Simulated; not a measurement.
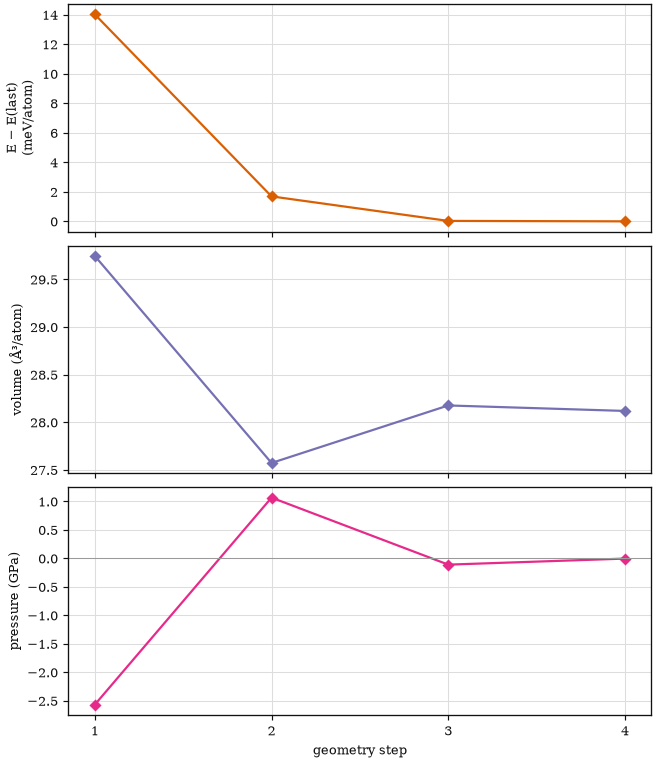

History of a geometry optimisation. Atoms and cell relax. A closing SCF on a freshly chosen basis isn't drawn.

```
crystal:
  lattice:
    - [0.0, 3.098414673, 3.098414673]
    - [3.098414673, 0.0, 3.098414673]
    - [3.098414673, 3.098414673, 0.0]
  atoms:
    - { symbol: Cd, position: [0.0, 0.0, 0.0] }
    - { symbol: Se, position: [0.75, 0.75, 0.75] }
basis:
  ecutwfc: 420
kpoints:
  mp_grid: { grid: [10, 10, 10] }
hamiltonian:
  xc: pbesol
scf:
  occupations: { method: gaussian, width: 0.02 }
  initial_density: { chi_scale: 0.0 }
  convergence: { dr2_threshold: 1.0e-11 }
output:
  forces: true
  eigenvalues: true
  stress: true
relax:
  adjacent_minimum: "off"
  f_tol: 0.005
  max_steps: 50
  cell: { stress_tol: 0.05 }
```

Command:
```bash
dft run input.yaml --threads 1 --pin off --max-ram 2560MiB --backend cpu --events-out ev --progress --plain --runs-dir out
```

Q: How did the optimisation end?

A: The optimisation met its thresholds at geometry 4, counting the start as the first. The energy fell by about 14 meV/atom from the first step to the last. All forces vanish by symmetry, so only the cell moves.

Q: What happens to the cell?

A: The volume shrinks from 29.7 to 28.1 Å³ per atom (−5 %), overshooting to 27.6 at step 2, as the pressure goes from −2.6 GPa to about 0 GPa. The start was expanded.

Cost: the calculation behind this (2 atoms in its input) took 27 s on one thread of Arm Neoverse V2, with a peak memory of 0.36 GiB. The host was shared with other jobs. The program was a development build.
